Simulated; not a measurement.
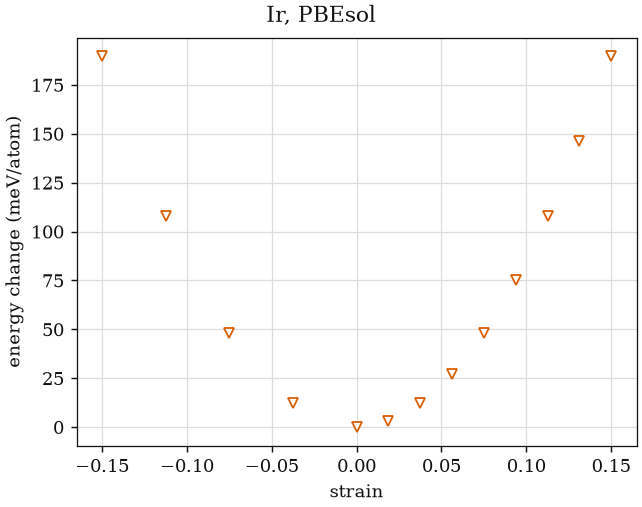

The picture above shows the energy change against strain for Ir, space group P6_3/mmc (No. 194).

Starting cell:
```yaml
crystal:
  lattice:
    - [2.75138, 0.00000, 0.00000]
    - [-1.37569, 2.38276, 0.00000]
    - [0.00000, 0.00000, 4.46229]
  atoms:
    - { symbol: Ir, position: [0.66667, 0.33333, 0.75000] }
    - { symbol: Ir, position: [0.33333, 0.66667, 0.25000] }
```

Calculation: homogeneous strain of a crystal along one Voigt pattern with engineering shear, fractional coordinates fixed, by plane-wave density functional theory with PAW datasets, free energies less that of the undisturbed cell, pressure positive in compression; scalar-relativistic. Level: PBEsol, no spin polarisation.

- wave cutoff: 420 eV
- k mesh: 18×18×12
- occupations: Gaussian
- smearing width: 0.15 eV
- k shift: (0, 0, 0) (mesh steps)
- start: as given
- strain pattern: (0, 0, 0, 0, 0, 1) (xx yy zz yz xz xy with engineering shear)

The points at strain −0.1125, −0.0375, 0.075 and 0.15 follow from computed ones by symmetry.

From this curve and the settings, what does the calculation give for the tensile stress summed over the strain pattern and pressure at the same points?

The tensile stress summed over the strain pattern rises from −26.5 GPa at strain −0.1500 to 26.5 GPa at 0.1500, and changes sign near 0.000. The pressure goes from −4.269 GPa at strain −0.1500 to −4.269 GPa at 0.1500, not monotonically, with a low of −12.496 GPa at 0.0000.

| strain | tensile stress summed over the strain pattern (GPa) | pressure (GPa) |
| --- | --- | --- |
| −0.1500 | −26.5 | −4.269 |
| −0.1125 | −21.1 | −7.869 |
| −0.0750 | −14.4 | −10.449 |
| −0.0375 | −7.3 | −11.986 |
| 0.0000 | 0.0 | −12.496 |
| 0.0187 | 3.6 | −12.369 |
| 0.0375 | 7.3 | −11.986 |
| 0.0562 | 10.9 | −11.349 |
| 0.0750 | 14.4 | −10.449 |
| 0.0937 | 17.8 | −9.294 |
| 0.1125 | 21.1 | −7.869 |
| 0.1312 | 24.0 | −6.195 |
| 0.1500 | 26.5 | −4.269 |

Limits of the calculation: reference crystal is not relaxed.

Run times: 9 of the runs behind this (PBEsol single point; inputs of 2 atoms) took 6.3 to 32 s of wall time each (median 30 s), on one thread of AMD EPYC 7R13 (Zen 3) or Arm Neoverse V1. Launch command: `dft run input.yaml --threads 1 --pin off --max-ram 2560MiB --backend cpu --events-out ev --progress --plain --runs-dir out`. The hosts were shared, and the program was a development build.
